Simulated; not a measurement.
The structure in question:

Space group I4_1/amd:1 (No. 141). a = 3.799 Å, b = 3.799 Å, c = 9.699 Å, α = 90.00°, β = 90.00°, γ = 90.00°
| atom | site | symmetry | x | y | z |
| --- | --- | --- | --- | --- | --- |
| Ti | 4a | -4m2 | 0.0000 | 0.5000 | 0.2500 |
| O | 8e | 2mm. | 0.0000 | 0.5000 | 0.4564 |

Q: Work out the structure from the coordinates.

A: This is TiO$_{2}$. Its lattice is body-centred tetragonal, its space group I4_1/amd (No. 141). The prototype is anatase. In the cell are 4 Ti, 8 O, which makes 4 formula units. Around each Ti lie six O at 1.95 to 2.00 Å. O is coordinated by three Ti at 1.95 to 2.00 Å. Some metal-metal contacts may not be counted. The bonds build a three-dimensional framework.

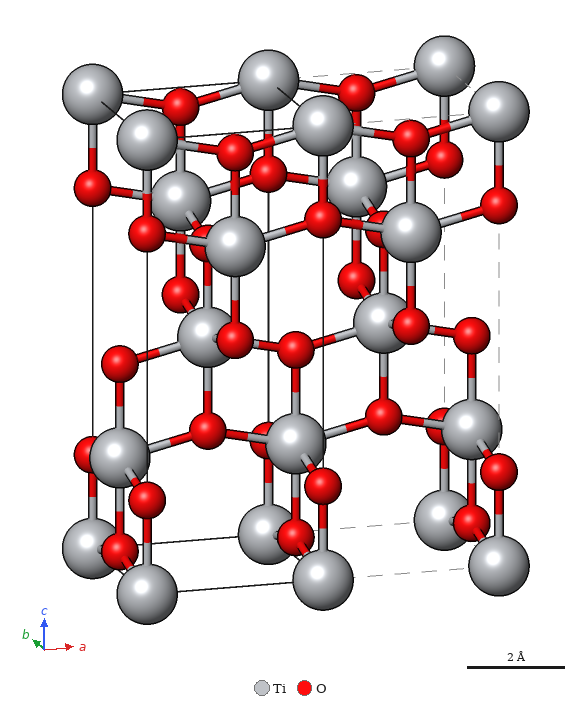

The image is a ball-and-stick drawing of a crystal, viewed slightly off an axis. The structure is repeated 2×1×1 times; solid lines mark one conventional unit cell. Colours: titanium light grey, oxygen red.

The model was built from a structure listed in the Materials Project. The structure drawn was relaxed with DFT PBE, scalar-relativistic, plane waves, PAW.

Cost: a run of the PBE cell relaxation behind this (6 atoms in its input) took 3.6 min of wall time on 2 threads of Intel Xeon at 2.5 GHz (Skylake/Cascade Lake), with a peak memory of 0.52 GiB. Command: `dft run input.yaml --threads 2 --pin off --max-ram 5120MiB --backend cpu --events-out ev --progress --plain --runs-dir out`. The host was shared, and the program was a development build.
